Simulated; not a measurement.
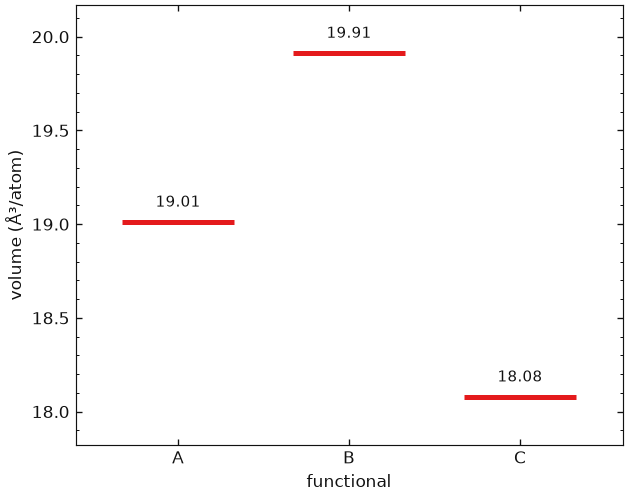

The figure shows the volume by functional for MnSn₂, space group I4/mcm (No. 140). The labels are replaced by letters. In alphabetical order the cases are: LDA; PBE; PBE+D3(BJ).

The cell holds 6 atoms.

How it was computed, with an electronic-structure code: volume and cell lengths of one structure relaxed by several density functionals; plane waves with PAW datasets, Γ-centred k mesh. All runs: collinear spin. The state reached is ferromagnetic.

occupations Gaussian; smearing width 0.1 eV.

The space group named is that of the starting cell.

> Which letter stands for which functional?

A: PBE+D3(BJ) (19.0 Å³/atom); B: PBE (19.9 Å³/atom); C: LDA (18.1 Å³/atom).

Run times: 3 of the runs behind this (inputs of 6 atoms) took 6.1 to 7.1 min of wall time each, on one thread of Arm Neoverse V1. The hosts were shared with other jobs. The program was a development build.
